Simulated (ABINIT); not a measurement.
# ZrS: positron calculation (part 1 of 2)

ZrS (2 atoms in the cell), computed with Kohn-Sham DFT of a periodic cell, LDA, JTH PAW LDA v2.0, no spin polarisation (ABINIT 10.8.3).

The structure derives from an entry of the Crystallography Open Database.

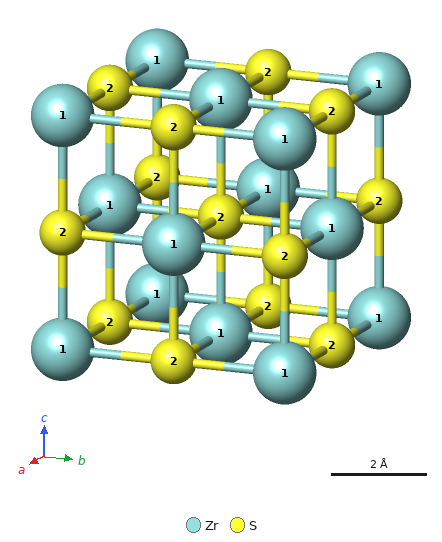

**Figure 1.** The input geometry (ball-and-stick view of the cell 4 times as large as that of the calculation, set on its symmetry axes, seen slightly off an axis; atoms are numbered from 1 in the order of the input). An atom can appear more than once, as a periodic image. Near neighbours in the periodic cell (some may lie outside the picture): Zr has 6 S at 2.57 Å; S has 6 Zr at 2.57 Å.

Input file
```
ndtset 2

pp_dirpath "./"
pseudos "Zr.LDA_PW-JTH.xml, S.LDA_PW-JTH.xml"

acell 3*1.0 Angstrom
rprim
     0.0000000000     2.5671741900     2.5671741900
     2.5671741900     0.0000000000     2.5671741900
     2.5671741900     2.5671741900     0.0000000000
ntypat 2
znucl 40 16
natom 2
typat 1 2
chkprim 0
chksymtnons 0
tolsym 1.0e-6
xred
            0.0            0.0            0.0
            1/2            1/2            1/2

ecut 544.227725 eV
pawecutdg 40.0
ecutsm 0.5

ixc 7

nstep 80

iomode 3
prteig 0
prtebands 0
prtwf 0

kptopt1 1
ngkpt1 6 6 6
nshiftk1 1
shiftk1 0.0 0.0 0.0
nband1 13
occopt1 3
tsmear1 0.05 eV
tolvrs1 1.0e-10
prtden1 1

positron2 1
ixcpositron2 3
getden2 1
kptopt2 0
nkpt2 1
kpt2 0.0 0.0 0.0
nband2 1
occopt2 2
occ2 1.0
posocc2 1.0
toldfe2 1.0e-7
nline2 10
nnsclo2 2
optforces2 0
optstress2 0
prtden2 0
```

Run on 1 thread of Arm Neoverse V1, 112 GiB of memory available, shared host.

Command:
```bash
abinit run.abi > log 2>&1
```

The program's output
```
.Version 10.8.3 of ABINIT
 DATASET    1 : space group Fm -3 m (#225); Bravais cF (face-center cubic)
================================================================================
 Values of the parameters that define the memory need for DATASET  1.
     intxc =       0    ionmov =       0      iscf =      17    lmnmax =      18
     lnmax =       6     mgfft =      30  mpssoang =       3    mqgrid =    3001
     natom =       2  nloc_mem =       2    nspden =       1   nspinor =       1
    nsppol =       1      nsym =      48    n1xccc =       1    ntypat =       2
    occopt =       3   xclevel =       1
       mpw =         983          nfft =       27000          nkpt =          16
 PAW method is used; the additional fine FFT grid is defined by:
   mgfftf=        40    nfftf =     64000
================================================================================
================================================================================

 DATASET    2 : space group Fm -3 m (#225); Bravais cF (face-center cubic)
================================================================================
 Values of the parameters that define the memory need for DATASET  2.
     intxc =       0    ionmov =       0      iscf =      17    lmnmax =      18
     lnmax =       6     mgfft =      30  mpssoang =       3    mqgrid =    3001
     natom =       2  nloc_mem =       2    nspden =       1   nspinor =       1
    nsppol =       1      nsym =      48    n1xccc =       1    ntypat =       2
    occopt =       2   xclevel =       1
       mpw =         471          nfft =       27000          nkpt =           1
 PAW method is used; the additional fine FFT grid is defined by:
   mgfftf=        40    nfftf =     64000
================================================================================
================================================================================

--------------------------------------------------------------------------------
------------- Echo of variables that govern the present computation ------------
--------------------------------------------------------------------------------
 -outvars: echo values of preprocessed input variables --------
            acell      1.8897261259E+00  1.8897261259E+00  1.8897261259E+00 Bohr
              amu      9.12240000E+01  3.20660000E+01
          chkprim           0
      chksymtnons           0
             ecut      2.00000000E+01 Hartree
           ecutsm      5.00000000E-01 Hartree
           getden1          0
           getden2          1
              ixc           7
      ixcpositron1          1
      ixcpositron2          3
           jdtset        1    2
           kptopt1          1
           kptopt2          0
         kptrlatt        6    0    0      0    6    0      0    0    6
          kptrlen1     4.11642733E+01
          kptrlen2     3.00000000E+01
            natom           2
            nband1         13
            nband2          1
           ndtset           2
            ngfft          30      30      30
          ngfftdg          40      40      40
             nkpt1         16
             nkpt2          1
            nline1          4
            nline2         10
           nnsclo1          0
           nnsclo2          2
            nstep          80
             nsym          48
           ntypat           2
           occopt1          3
           occopt2          2
        optforces1          2
        optforces2          0
        optstress1          1
        optstress2          0
        pawecutdg      4.00000000E+01 Hartree
         positron1          0
         positron2          1
           prtden1          1
           prtden2          0
        prtebands           0
           prteig           0
            prtwf           0
            rprim      0.0000000000E+00  2.5671741900E+00  2.5671741900E+00
                       2.5671741900E+00  0.0000000000E+00  2.5671741900E+00
                       2.5671741900E+00  2.5671741900E+00  0.0000000000E+00
           shiftk1     0.00000000E+00  0.00000000E+00  0.00000000E+00
           shiftk2     5.00000000E-01  5.00000000E-01  5.00000000E-01
          spgroup         225
           toldfe1     0.00000000E+00 Hartree
           toldfe2     1.00000000E-07 Hartree
           tolsym      1.00000000E-06
           tolvrs1     1.00000000E-10
           tolvrs2     0.00000000E+00
           tsmear1     1.83746611E-03 Hartree
           tsmear2     1.00000000E-02 Hartree
            typat      1  2
           useylm           1
           xangst      0.0000000000E+00  0.0000000000E+00  0.0000000000E+00
                       2.5671741900E+00  2.5671741900E+00  2.5671741900E+00
            xcart      0.0000000000E+00  0.0000000000E+00  0.0000000000E+00
                       4.8512561366E+00  4.8512561366E+00  4.8512561366E+00
             xred      0.0000000000E+00  0.0000000000E+00  0.0000000000E+00
                       5.0000000000E-01  5.0000000000E-01  5.0000000000E-01
            znucl       40.00000   16.00000

================================================================================

 chkinp: Checking input parameters for consistency, jdtset=   1.

 chkinp: Checking input parameters for consistency, jdtset=   2.

================================================================================
== DATASET  1 ==================================================================

--- !DatasetInfo
iteration_state: {dtset: 1, }
dimensions: {natom: 2, nkpt: 16, mband: 13, nsppol: 1, nspinor: 1, nspden: 1, mpw: 983, }
cutoff_energies: {ecut:  20.0, pawecutdg:  40.0, }
electrons: {nelect:   1.80000000E+01, charge:   0.00000000E+00, occopt:   3.00000000E+00, tsmear:   1.83746611E-03, }
meta: {optdriver: 0, ionmov: 0, optcell: 0, iscf: 17, paral_kgb: 0, }
...

 Exchange-correlation functional for the present dataset will be:
  LDA: Perdew-Wang 92 LSD fit to Ceperley-Alder data - ixc=7
  J.P.Perdew and Y.Wang, PRB 45, 13244 (1992)

 Real(R)+Recip(G) space primitive vectors, cartesian coordinates (Bohr,Bohr^-1):
 R(1)=  0.0000000  4.8512561  4.8512561  G(1)= -0.1030661  0.1030661  0.1030661
 R(2)=  4.8512561  0.0000000  4.8512561  G(2)=  0.1030661 -0.1030661  0.1030661
 R(3)=  4.8512561  4.8512561  0.0000000  G(3)=  0.1030661  0.1030661 -0.1030661
 Unit cell volume ucvol=  2.2834558E+02 bohr^3
 Angles (23,13,12)=  6.00000000E+01  6.00000000E+01  6.00000000E+01 degrees

 Coarse grid specifications (used for wave-functions):

 getcut: wavevector=  0.0000  0.0000  0.0000  ngfft=  30  30  30
         ecut(hartree)=     20.000   => boxcut(ratio)=   2.17447

 Fine grid specifications (used for densities):

 getcut: wavevector=  0.0000  0.0000  0.0000  ngfft=  40  40  40
         ecut(hartree)=     40.000   => boxcut(ratio)=   2.04784

--- Pseudopotential description ------------------------------------------------
- pspini: atom type   1  psp file is ./Zr.LDA_PW-JTH.xml
 Pseudopotential format is: paw10
 basis_size (lnmax)=  6 (lmn_size= 18), orbitals=   0   0   1   1   2   2
 Spheres core radius: rc_sph= 2.22030268
 Shapefunction is BESSEL type: shapef(r,l)=aa(1,l)*jl(q(1,l)*r)+aa(2,l)*jl(q(2,l)*r)
 Radius for shape functions =  2.22030268
 Compensation charge density is not taken into account in XC energy/potential

- pspini: atom type   2  psp file is ./S.LDA_PW-JTH.xml
 Pseudopotential format is: paw10
 basis_size (lnmax)=  4 (lmn_size=  8), orbitals=   0   0   1   1
 Spheres core radius: rc_sph= 1.90380259
 Shapefunction is SIN type: shapef(r)=[sin(pi*r/rshp)/(pi*r/rshp)]**2
 Radius for shape functions =  1.40128485
 Compensation charge density is not taken into account in XC energy/potential

   3.29014184E+02                                ecore*ucvol(ha*bohr**3)
--------------------------------------------------------------------------------

================================================================================

--- !BeginCycle
iteration_state: {dtset: 1, }
solver: {iscf: 17, nstep: 80, nline: 4, wfoptalg: 10, }
tolerances: {tolvrs: 1.00E-10, }
...

     iter   Etot(hartree)      deltaE(h)  residm     nres2
 ETOT  1  -58.084635037455    -5.808E+01 2.405E-01 6.233E+00
 ETOT  2  -58.164277700883    -7.964E-02 3.416E-02 7.344E-01
 ETOT  3  -58.163998146510     2.796E-04 1.250E-03 1.491E-01
 ETOT  4  -58.163926817786     7.133E-05 1.640E-03 5.817E-04
 ETOT  5  -58.163927109726    -2.919E-07 5.196E-04 1.037E-04
 ETOT  6  -58.163927291218    -1.815E-07 4.516E-04 1.709E-06
 ETOT  7  -58.163927288052     3.167E-09 4.300E-04 6.861E-08
 ETOT  8  -58.163927288206    -1.543E-10 1.590E-04 1.936E-09
 ETOT  9  -58.163927288209    -2.537E-12 2.890E-04 2.459E-11

 At SCF step    9       nres2   =  2.46E-11 < tolvrs=  1.00E-10 =>converged.

 Cartesian components of stress tensor (hartree/bohr^3)
  sigma(1 1)= -9.18853997E-06  sigma(3 2)=  0.00000000E+00
  sigma(2 2)= -9.18853997E-06  sigma(3 1)=  0.00000000E+00
  sigma(3 3)= -9.18853997E-06  sigma(2 1)=  0.00000000E+00

--- !ResultsGS
iteration_state: {dtset: 1, }
comment   : Summary of ground state results
lattice_vectors:
- [  0.0000000,   4.8512561,   4.8512561, ]
- [  4.8512561,   0.0000000,   4.8512561, ]
- [  4.8512561,   4.8512561,   0.0000000, ]
lattice_lengths: [   6.86071,    6.86071,    6.86071, ]
lattice_angles: [ 60.000,  60.000,  60.000, ] # degrees, (23, 13, 12)
lattice_volume:   2.2834558E+02
convergence: {deltae: -2.537E-12, res2:  2.459E-11, residm:  2.890E-04, diffor: null, }
etotal    :  -5.81639273E+01
entropy   :   0.00000000E+00
fermie    :   4.89720376E-01
cartesian_stress_tensor: # hartree/bohr^3
- [ -9.18853997E-06,   0.00000000E+00,   0.00000000E+00, ]
- [  0.00000000E+00,  -9.18853997E-06,   0.00000000E+00, ]
- [  0.00000000E+00,   0.00000000E+00,  -9.18853997E-06, ]
pressure_GPa:   2.7034E-01
xred      :
- [  0.0000E+00,   0.0000E+00,   0.0000E+00, Zr]
- [  5.0000E-01,   5.0000E-01,   5.0000E-01,  S]
cartesian_forces: # hartree/bohr
- [ -0.00000000E+00,  -0.00000000E+00,  -0.00000000E+00, ]
- [ -0.00000000E+00,  -0.00000000E+00,  -0.00000000E+00, ]
force_length_stats: {min:   0.00000000E+00, max:   0.00000000E+00, mean:   0.00000000E+00, }
...

 Integrated electronic density in atomic spheres:
 ------------------------------------------------
 Atom  Sphere_radius  Integrated_density
    1        2.22030          9.11579176
    2        1.90380          3.72009800

================================================================================

 ----iterations are completed or convergence reached----

 Mean square residual over all n,k,spin=   14.884E-07; max=  28.903E-05
 reduced coordinates (array xred) for    2 atoms
       0.000000000000      0.000000000000      0.000000000000
       0.500000000000      0.500000000000      0.500000000000
 rms dE/dt=  0.0000E+00; max dE/dt=  0.0000E+00; dE/dt below (all hartree)
    1       0.000000000000      0.000000000000      0.000000000000
    2       0.000000000000      0.000000000000      0.000000000000

 cartesian coordinates (angstrom) at end:
    1      0.00000000000000     0.00000000000000     0.00000000000000
    2      2.56717419000000     2.56717419000000     2.56717419000000

 cartesian forces (hartree/bohr) at end:
    1     -0.00000000000000    -0.00000000000000    -0.00000000000000
    2     -0.00000000000000    -0.00000000000000    -0.00000000000000
 frms,max,avg= 0.0000000E+00 0.0000000E+00   0.000E+00  0.000E+00  0.000E+00 h/b
```

Timing: the ABINIT run behind this (2 atoms in its input) needed 8.7 s on one thread of Arm Neoverse V1. The machine was shared with other jobs, which can slow a run.
